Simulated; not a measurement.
## A series of single points on ZnSe

System: ZnSe (P2, 8 atoms in the cell).
Method: DFT PBE+D3(BJ), scalar-relativistic, plane waves, PAW, PAW set soft_1, no spin polarisation.

The 5 runs differ only in the geometry, by a shift of atoms along one path in a fixed cell. The shift s is measured from run 3: Zn1 moves along the Cartesian direction (1.00, −0.07, 0.00), and Zn2, Zn3 and Zn4 with it in fixed proportion. The structure derives from a Materials Project entry.

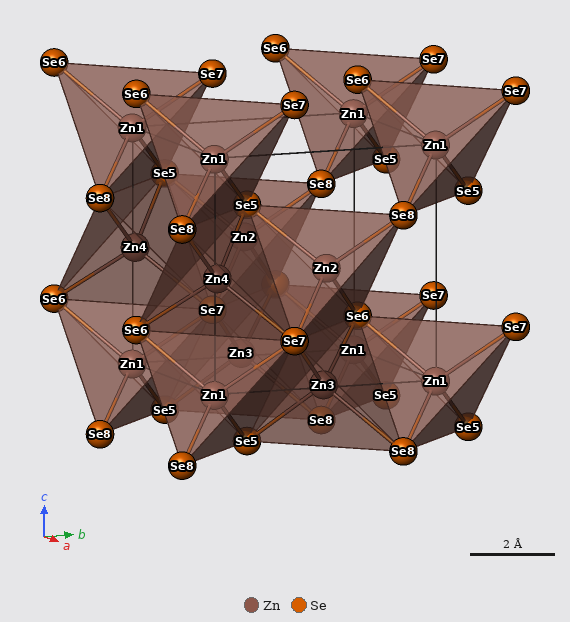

Figure 1. The structure of run 3 (polyhedral view of the cell of the calculation, seen slightly off an axis; polyhedra are completed across the faces of the cell; atoms are numbered from 1 in the order of the input). An atom can appear more than once, as a periodic image.

### Input of run 3
```yaml
crystal:
  lattice:
    - [0.0, 0.0, -5.2092370909]
    - [4.0689269236, 4.0689269236, 0.0]
    - [4.0689269236, -4.0689269236, 0.0]
  atoms:
    - { symbol: Zn, position: [0.0, -0.0030970449, -0.0040332265] }
    - { symbol: Zn, position: [0.0, 0.5030970449, 0.5040332265] }
    - { symbol: Zn, position: [0.0, 0.4898096299, 0.0111265517] }
    - { symbol: Zn, position: [0.0, 0.0101903701, 0.4888734483] }
    - { symbol: Se, position: [0.7158531487, 0.25, 0.75] }
    - { symbol: Se, position: [0.7158531487, 0.75, 0.25] }
    - { symbol: Se, position: [0.2947434126, 0.25, 0.25] }
    - { symbol: Se, position: [0.27355029, 0.75, 0.75] }
basis:
  ecutwfc: 520.0
kpoints:
  mp_grid: { grid: [6, 6, 6] }
hamiltonian:
  xc: pbe
  pseudopotentials: { kind: paw, paw: { folder: soft_1 } }
  dispersion: d3bj
scf:
  occupations: { method: gaussian, width: 0.05 }
output:
  forces: true
  stress: true
  eigenvalues: true
```

Command:
```bash
dft run input.yaml --threads 4 --pin off --max-ram 8192MiB --backend cpu --events-out ev --progress --plain --runs-dir out
```

Run 4 differs from it as follows:
```diff
-    - { symbol: Zn, position: [0.0, -0.0030970449, -0.0040332265] }
-    - { symbol: Zn, position: [0.0, 0.5030970449, 0.5040332265] }
-    - { symbol: Zn, position: [0.0, 0.4898096299, 0.0111265517] }
-    - { symbol: Zn, position: [0.0, 0.0101903701, 0.4888734483] }
+    - { symbol: Zn, position: [0.0, 0.0002248089, -0.0002432819] }
+    - { symbol: Zn, position: [0.0, 0.4997751911, 0.5002432819] }
+    - { symbol: Zn, position: [0.0, 0.4931314836, 0.0073366071] }
+    - { symbol: Zn, position: [0.0, 0.0068685164, 0.4926633929] }
```

### Results, with one run withheld

```csv
run,shift s of Zn1 (Å),"free energy per atom, from the lowest run given (meV)",pressure (GPa),gap on the mesh (eV),force along the path (eV/Å)
1,−0.0870,15.48,0.52,1.55,1.764
2,−0.0580,9.79,0.33,1.56,1.379
3,0.0000,2.41,0.08,1.56,0.668
4,0.0290,?,?,?,?
5,0.0580,0.00,−0.01,1.56,0.000
```

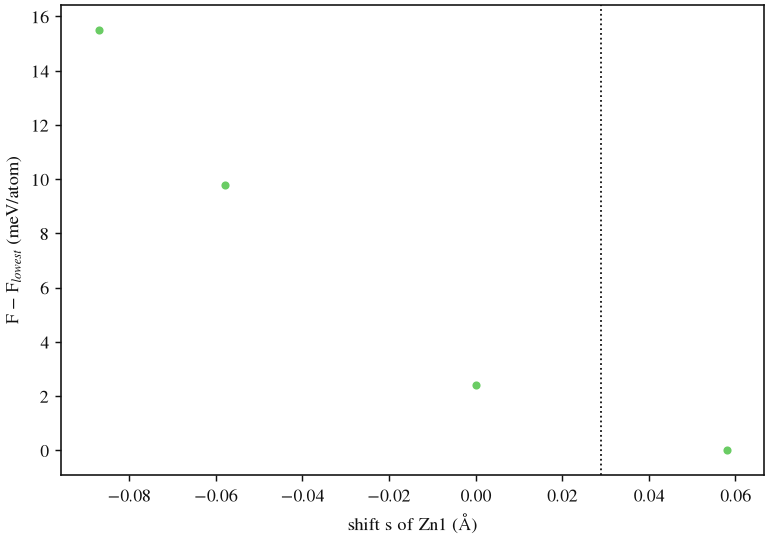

Figure 2. Free energy per atom of the runs given; the dotted line marks run 4.

Estimate the energy of run 4 from the others.

A quadratic polynomial in the coordinate, fitted to the 4 runs given, misses them by at most 0.04 meV per atom. With x = s + 0.0217, it reads F = 4.5753 − 117.41 x + 754.17 x² (meV per atom). At run 4 it gives 0.56 meV per atom, and the run itself gives 0.60. The slope of the fit gives a force −dF/ds of 0.327 eV/Å along the path (summed over the atoms that move), and the printed forces give 0.331 eV/Å. The fit has its minimum at s = 0.0561 Å.

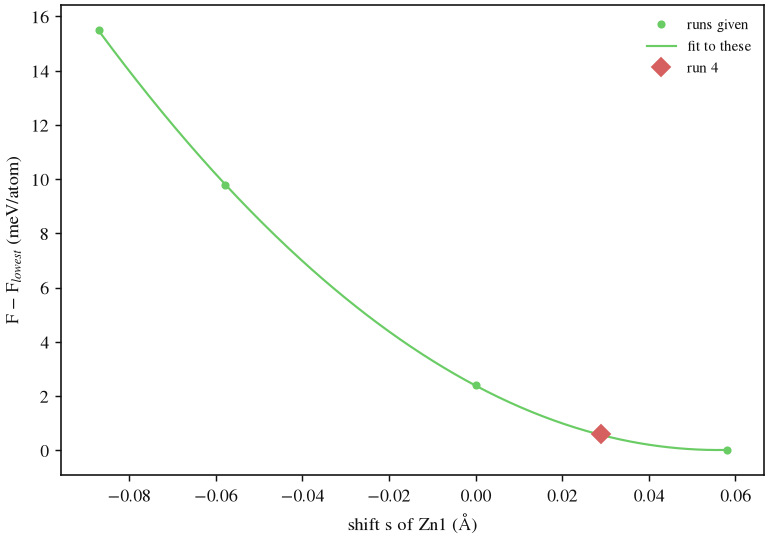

Figure 3. The fit and the withheld run.

### Output, shortened to warnings, some set-up lines, iterations and results (run 4)
```
Basis set: ecut = 520 eV, 4639 PW (Γ), exchange–correlation on 80×90×90 points (8 copies of the dense FFT grid, shifted against one another)
Symmetry: 2 space group operations
k-points: 80 of 216 (time reversal used)
Initial density: superposition of atomic densities (chi_scale 0.1, normalization cell, long waves kept (reshape's long-wave potential 0.08 eV rms))
[...]
SCF iter   1: F=—  HF=-35161.613344 eV  |F-HF|=—  |Δ(HF+E_count)|=         —  Δρ=6.72e-2  dr2=7.80e0  ethr=3.10e-3  ⟨swp⟩=6.8  Hψ=22901  notcnv=0  defer=32
SCF iter   2: F=—  HF=-35159.725607 eV  |F-HF|=—  |Δ(HF+E_count)|=    1.89e0  Δρ=1.78e-2  dr2=7.60e-1  ethr=3.10e-3  ⟨swp⟩=3.0  Hψ=9711  notcnv=0  defer=510
SCF iter   3: F=—  HF=-35159.422460 eV  |F-HF|=—  |Δ(HF+E_count)|=   3.03e-1  Δρ=1.30e-2  dr2=2.70e-1  ethr=6.79e-4  ⟨swp⟩=2.1  Hψ=8525  notcnv=0  defer=270
SCF iter   4: F=—  HF=-35159.375660 eV  |F-HF|=—  |Δ(HF+E_count)|=   4.68e-2  Δρ=5.55e-3  dr2=3.66e-2  ethr=2.41e-4  ⟨swp⟩=3.0  Hψ=8788  notcnv=0  defer=276
SCF iter   5: F=—  HF=-35159.387977 eV  |F-HF|=—  |Δ(HF+E_count)|=   1.23e-2  Δρ=1.15e-3  dr2=2.22e-3  ethr=3.26e-5  ⟨swp⟩=2.0  Hψ=8515  notcnv=0  defer=272
SCF iter   6: F=—  HF=-35159.387154 eV  |F-HF|=—  |Δ(HF+E_count)|=   8.23e-4  Δρ=6.65e-4  dr2=5.75e-4  ethr=1.98e-6  ⟨swp⟩=2.0  Hψ=9408  notcnv=0  defer=272
SCF iter   7: F=—  HF=-35159.387558 eV  |F-HF|=—  |Δ(HF+E_count)|=   4.04e-4  Δρ=2.51e-4  dr2=1.20e-4  ethr=5.14e-7  ⟨swp⟩=2.0  Hψ=9408  notcnv=0  defer=272
SCF iter   8: F=—  HF=-35159.387695 eV  |F-HF|=—  |Δ(HF+E_count)|=   1.37e-4  Δρ=4.74e-5  dr2=3.92e-6  ethr=1.08e-7  ⟨swp⟩=2.0  Hψ=7808  notcnv=0  defer=272
SCF iter   9: F=—  HF=-35159.387674 eV  |F-HF|=—  |Δ(HF+E_count)|=   2.07e-5  Δρ=3.73e-5  dr2=1.30e-6  ethr=3.50e-9  ⟨swp⟩=2.0  Hψ=9414  notcnv=0  defer=272
SCF iter  10: F=—  HF=-35159.387674 eV  |F-HF|=—  |Δ(HF+E_count)|=   4.17e-7  Δρ=1.91e-5  dr2=3.64e-7  ethr=1.16e-9  ⟨swp⟩=2.0  Hψ=9408  notcnv=0  defer=272
SCF iter  11: F=-35159.387674 eV  HF=-35159.387674 eV  |F-HF|=3.21e-8  |Δ(HF+E_count)|=   4.74e-8  Δρ=4.54e-6  dr2=3.93e-8  ethr=8.93e-11  ⟨swp⟩=9.2  Hψ=21901  notcnv=0
SCF 1 converged in 11 iterations: F = -35159.387674 eV  dr2 = 3.93e-8
SCF converged after 11 iterations
Free energy (F): -35159.387674 eV
Harris-Foulkes:  -35159.387674 eV  (|F-HF|=3.21e-8)
Internal energy: -35159.387674 eV  (E = F + TS)
E sigma→0 (E₀):  -35159.387674 eV
Fermi energy:    8.117594 eV
--- Per-component energies (eV) ---
  E_band       = -1489.627407
  E_kinetic    = 1030.360978
  E_local      = -19145.461545  (includes V_loc(G=0)·N_el)
  E_nonlocal   = 1870.294769
  E_hartree    = 8880.700104
  E_xc         = -653.765877
  E_vxc        = -565.135413  (∫ρ·V_xc dr)
  E_paw        = -16115.765349  (= ΣΔE_a)
  E_vpaw       = -2441.082619  (= ΣTr[D̂ρ^β])
  E_aug_tail   = 0.000361  (compensation charges beyond the density's cutoff)
  E_ewald      = -11023.047901
  E_disp       = -2.703214  (pairwise vdW)
  E_smearing   = -0.000000  (= −TS)
  E_closure    = -0.000000  (closes the sum)
  Σ components = -35159.387674   (vs F -35159.387674, Δ=0.00e0)
--- Forces (eV/Å), atoms counted from 1 ---
  atom   1  Zn    -0.02042201    -0.00541305     0.00839921
  atom   2  Zn     0.02042201     0.00541305     0.00839921
  atom   3  Zn    -0.00541047     0.18567772    -0.00112514
  atom   4  Zn     0.00541047    -0.18567772    -0.00112514
  atom   5  Se     0.00000000     0.00000000    -0.00065210
  atom   6  Se     0.00000000     0.00000000    -0.00069341
  atom   7  Se     0.00000000     0.00000000     0.23188298
  atom   8  Se    -0.00000000     0.00000000    -0.24508070
  max |Σ_I F_I| component: 4.90e-6 eV/Å
--- Stress (GPa, compression-positive) ---
        0.045910       0.000852      -0.000000
        0.000852       0.004813      -0.000000
       -0.000000      -0.000000      -0.008406
  P = ⅓ Tr σ = 0.0141 GPa (0.141 kbar)
```

Timing: 5 timed runs behind this (PBE+D3(BJ) single point; inputs of 8 atoms) needed 5.4 to 11 s of wall time each (median 9.9 s), on 4 threads of AMD EPYC 9R45 (Zen 5). The hosts were shared, and the program was a development build.
